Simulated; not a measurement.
## A series of single points on WN2

System: WN2 (R-3m, 3 atoms in the cell).
Method: DFT PBE+D3(BJ), scalar-relativistic, plane waves, PAW, no spin polarisation.

The 5 runs differ only in the geometry, by a strain of the cell at fixed fractional positions. Against run 3, the strain is εxx = −0.14 η, εyy = −0.14 η and εzz = η. The structure derives from an entry of the Crystallography Open Database.

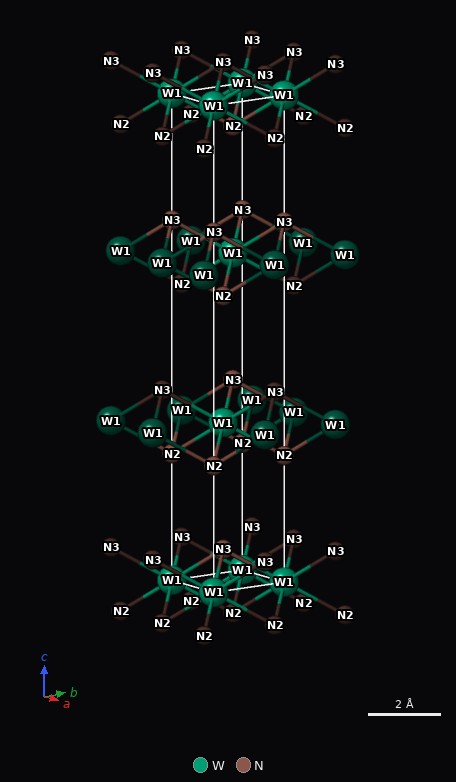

Figure 1. The structure of run 3 (ball-and-stick view of the cell 3 times as large as that of the calculation, set on its symmetry axes, seen slightly off an axis; neighbours outside the cell are drawn fainter; atoms are numbered from 1 in the order of the input).

**Input of run 3**
```yaml
crystal:
  lattice:
    - [1.5796158771, 0.9119916519, 4.5495043416]
    - [-1.5796158771, 0.9119916519, 4.5495043416]
    - [0.0, -1.8239833038, 4.5495043416]
  atoms:
    - { symbol: W, position: [0.0, 0.0, 0.0] }
    - { symbol: "N", position: [0.2601709839, 0.2601709839, 0.2601709839] }
    - { symbol: "N", position: [0.7398290161, 0.7398290161, 0.7398290161] }
basis:
  ecutwfc: 520.0
kpoints:
  mp_grid: { grid: [15, 15, 15] }
hamiltonian:
  xc: pbe
  dispersion: d3bj
scf:
  occupations: { method: gaussian, width: 0.03 }
output:
  forces: true
  stress: true
  eigenvalues: true
```

Command:
```bash
dft run input.yaml --threads 1 --pin off --max-ram 2048MiB --backend cpu --events-out ev --progress --plain --runs-dir out
```

Lattice vectors (Å) and fractional positions of run 3:
```
   1.579616    0.911992    4.549504
  -1.579616    0.911992    4.549504
   0.000000   -1.823983    4.549504
W   0.000000  0.000000  0.000000
N   0.260171  0.260171  0.260171
N   0.739829  0.739829  0.739829
```

Run 2 differs from it as follows:
```diff
-    - [1.5796158771, 0.9119916519, 4.5495043416]
-    - [-1.5796158771, 0.9119916519, 4.5495043416]
-    - [0.0, -1.8239833038, 4.5495043416]
+    - [1.5884849957, 0.9171122399, 4.3715107082]
+    - [-1.5884849957, 0.9171122399, 4.3715107082]
+    - [0.0, -1.8342244798, 4.3715107082]
```

**Results, with one run withheld**

| run | strain parameter η (%) | free energy per atom, from the lowest run given (meV) | pressure (GPa) |
| --- | --- | --- | --- |
| 1 | −7.6949 | 43.41 | −14.71 |
| 2 | −3.9122 | ? | ? |
| 3 | 0.0000 | 0.34 | −20.03 |
| 4 | 4.0442 | 0.00 | −22.09 |
| 5 | 8.2243 | 16.19 | −23.82 |

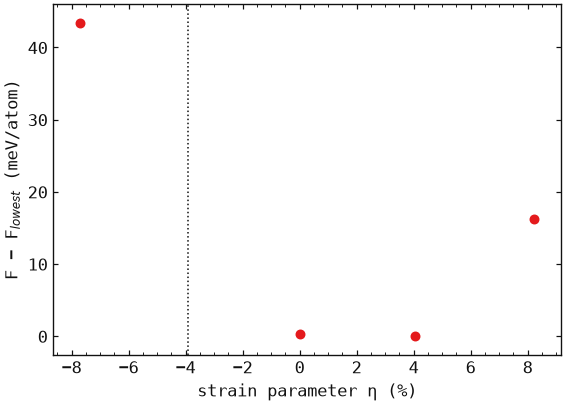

Figure 2. Free energy per atom of the runs given; the dotted line marks run 2.

Estimate the energy of run 2 from the others.

A quadratic polynomial in the coordinate, fitted to the 4 runs given, misses them by at most 0.08 meV per atom. With x = η − 1.1434, it reads F = −1.3491 − 0.88028 x + 0.47353 x² (meV per atom). At run 2 it gives 15.20 meV per atom, and the run itself gives 15.60. The fit has its minimum at η = 2.0729 %.

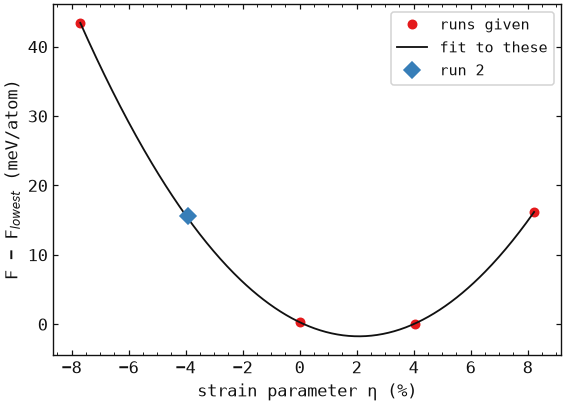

Figure 3. The fit and the withheld run.

**Output, shortened to warnings, some set-up lines, iterations and results (run 2)**
```
Basis set: ecut = 520 eV, 1013 PW (Γ), FFT grids on a1−a3, a2−a3, a3, exchange–correlation on 48×48×72 points (8 copies of the dense FFT grid, shifted against one another)
Symmetry: 12 space group operations
k-points: 344 of 3375
Initial density: superposition of atomic densities (neutral atoms: chi_scale 0, normalization atom), corrected by the library's trained network
[...]
SCF iter   1: F=—  HF=-11152.813898 eV  |F-HF|=—  |Δ(HF+E_count)|=         —  Δρ=1.58e-2  dr2=1.12e-1  ethr=1.77e-3  ⟨swp⟩=6.0  Hψ=30131  notcnv=0
SCF iter   2: F=—  HF=-11152.855128 eV  |F-HF|=—  |Δ(HF+E_count)|=   4.12e-2  Δρ=2.87e-2  dr2=4.42e-1  ethr=4.66e-4  ⟨swp⟩=2.8  Hψ=12375  notcnv=0  recentre
SCF iter   3: F=—  HF=-11152.799147 eV  |F-HF|=—  |Δ(HF+E_count)|=   5.60e-2  Δρ=7.33e-3  dr2=1.96e-2  ethr=4.66e-4  ⟨swp⟩=2.0  Hψ=9452  notcnv=0
SCF iter   4: F=—  HF=-11152.796626 eV  |F-HF|=—  |Δ(HF+E_count)|=   2.52e-3  Δρ=5.95e-4  dr2=8.13e-5  ethr=8.17e-5  ⟨swp⟩=2.1  Hψ=8583  notcnv=0
SCF iter   5: F=—  HF=-11152.796627 eV  |F-HF|=—  |Δ(HF+E_count)|=   1.79e-6  Δρ=8.86e-5  dr2=1.51e-6  ethr=3.39e-7  ⟨swp⟩=2.2  Hψ=8626  notcnv=0
SCF iter   6: F=-11152.796629 eV  HF=-11152.796629 eV  |F-HF|=7.53e-8  |Δ(HF+E_count)|=   1.32e-6  Δρ=2.02e-5  dr2=6.39e-8  ethr=4.17e-10  ⟨swp⟩=7.9  Hψ=29662  notcnv=0
SCF 1 converged in 6 iterations: F = -11152.796629 eV  dr2 = 6.39e-8
SCF converged after 6 iterations
Free energy (F): -11152.796629 eV
Harris-Foulkes:  -11152.796629 eV  (|F-HF|=7.53e-8)
Internal energy: -11152.796390 eV  (E = F + TS)
E sigma→0 (E₀):  -11152.796509 eV
Entropy (-TS):   -0.000239 eV (-0.080 meV/atom)
Fermi energy:    11.240777 eV
--- Per-component energies (eV) ---
  E_band       = -218.124232
  E_kinetic    = 699.869411
  E_local      = -1581.027157  (includes V_loc(G=0)·N_el)
  E_nonlocal   = 89.643239
  E_hartree    = 560.118349
  E_xc         = -383.406033
  E_vxc        = -386.462064  (∫ρ·V_xc dr)
  E_paw        = -8814.695557  (= ΣΔE_a)
  E_vpaw       = -160.381942  (= ΣTr[D̂ρ^β])
  E_aug_tail   = -0.000010  (compensation charges beyond the density's cutoff)
  E_ewald      = -1722.552666
  E_disp       = -0.745966  (pairwise vdW)
  E_smearing   = -0.000239  (= −TS)
  E_closure    = -0.000000  (closes the sum)
  Σ components = -11152.796629   (vs F -11152.796629, Δ=0.00e0)
--- Forces (eV/Å), atoms counted from 1 ---
  atom   1  W     -0.00000000     0.00000000     0.00000000
  atom   2  N     -0.00000000     0.00000000     0.20265618
  atom   3  N      0.00000000     0.00000000    -0.20265618
  max |Σ_I F_I| component: 6.90e-31 eV/Å
--- Stress (GPa, compression-positive) ---
      -26.271871       0.000000      -0.000000
        0.000000     -26.271871       0.000000
       -0.000000      -0.000000      -0.245568
  P = ⅓ Tr σ = -17.5964 GPa (-175.964 kbar)
```

Notes: Spin–orbit coupling is left out, which matters for W.

Timing: 5 timed runs behind this (PBE+D3(BJ) single point; inputs of 3 atoms) took 4.1 to 5.4 s of wall time each (median 4.3 s), on one thread of AMD EPYC 9R45 (Zen 5). The hosts were shared, and the program was a development build.
